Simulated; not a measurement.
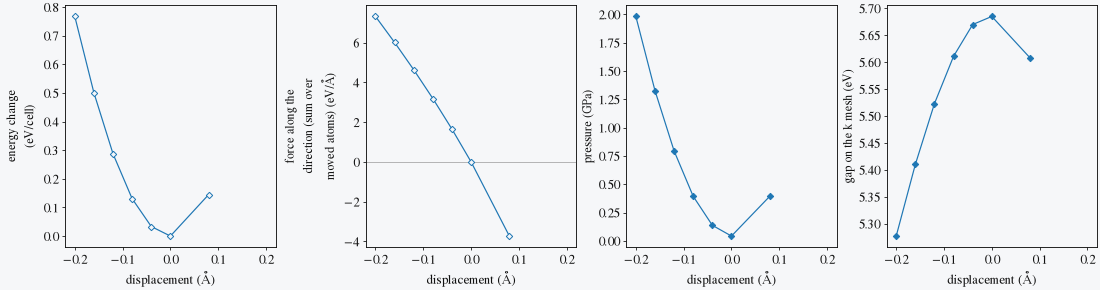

The plot gives the computed energy change, force along the direction (sum over moved atoms), pressure and gap on the k mesh against displacement for SiO₂, space group P3_121 (No. 152).

Starting cell:
```
CELL_PARAMETERS angstrom
4.34600 -2.50905 0.00010
4.34600 2.50905 0.00010
0.00012 0.00000 5.50735
ATOMIC_POSITIONS crystal
Si 0.47612 0.00012 0.16667
Si 0.52368 0.47632 0.50000
Si 0.99988 0.52388 0.83333
O 0.25617 0.58566 0.70582
O 0.84177 0.41448 0.62752
O 0.58552 0.15823 0.37248
O 0.15799 0.25643 0.03921
O 0.41434 0.74383 0.29418
O 0.74357 0.84201 0.96079
```

How it was computed, with an electronic-structure code: one atom of a crystal moved along a line, all else fixed, by plane-wave density functional theory with PAW datasets, free energies less that of the undisturbed cell, pressure positive in compression; scalar-relativistic. Level: PBE, no spin polarisation.

| setting | value |
| --- | --- |
| wave cutoff | 420 eV |
| k mesh | 6×6×4 |
| occupations | Gaussian |
| smearing width | 0.05 eV |
| k shift | (0, 0, 0) (mesh steps) |
| start | relaxed |
| moved atom | 1 |
| direction | (0, 1, 0) (Cartesian unit vector) |

The points at displacement 0.12 Å, 0.16 Å and 0.20 Å are left out of the plot. What values does the calculation give there?

| displacement (Å) | energy change (eV/cell) | force along the direction (sum over moved atoms) (eV/Å) | pressure (GPa) | gap on the k mesh (eV) |
| --- | --- | --- | --- | --- |
| 0.12 | 0.34 | −5.9 | 0.875 | 5.533 |
| 0.16 | 0.62 | −8.3 | 1.588 | 5.442 |
| 0.20 | 1.00 | −10.9 | 2.555 | 5.336 |

Cost: 10 of the runs behind this (PBE single point; inputs of 9 atoms) took 7.1 to 20 s of wall time each (median 12 s), on 2 threads of Arm Neoverse V2. Launch command: `dft run input.yaml --threads 2 --pin off --max-ram 5120MiB --backend cpu --events-out ev --progress --plain --runs-dir out`. The hosts were shared with other jobs. The program was a development build.
